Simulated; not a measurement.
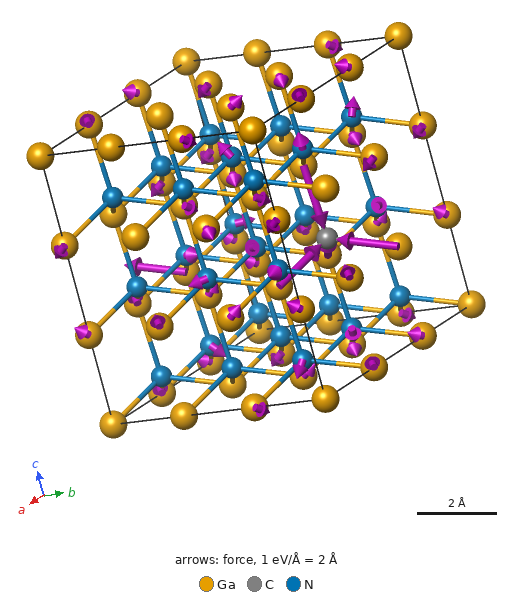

Starting geometry of a defect cell of composition Ga$_{27}$CN$_{26}$ (cell charge −1) (coarse preliminary run) with the computed forces as purple arrows. A ball-and-stick model of the cell of the calculation, seen slightly off an axis.

Case: C on a N site (c), charge -1, atoms relaxed at the host's cell.

All numbers below come from DFT PBE, scalar-relativistic, plane waves, PAW. (plane-wave cutoff 420 eV; k-point mesh 1 × 1 × 1; occupations gaussian; smearing width 0.01 eV; no spin polarisation; atoms relaxed in a fixed cell; force threshold 0.025 eV/Å; at most 45 steps)

Is this structure relaxed? If not, where do the atoms go?

It isn't relaxed: the largest force vector, on Ga atoms, is 0.87 eV/Å. The atoms end up moving mostly along the starting forces (cosine between the two patterns 0.95). The largest moves, 0.030 Å, are those of Ga atoms. Largest moves by element: Ga 0.030 Å, N 0.004 Å. C stays in place. The cell doesn't change. Near-neighbour distances that change, for instance: C–Ga 1.967 → 1.937 Å, Ga–N 1.984 → 1.996 Å, Ga–N 1.957 → 1.950 Å, Ga–N 1.971 → 1.977 Å. Over 2 accepted moves (3 points after the start) the energy falls by 77.2 meV per cell of the calculation. Largest force component: 0.5 eV/Å at the start, 0.0079 eV/Å at the end. 1 step only repeated the SCF at the same geometry. The run took 20 s on 4 threads of Arm Neoverse V2, on a shared host, peak memory 0.94 GiB.

Limits of the set-up: the cell is charged, on a uniform background, and energies carry no finite-size correction.
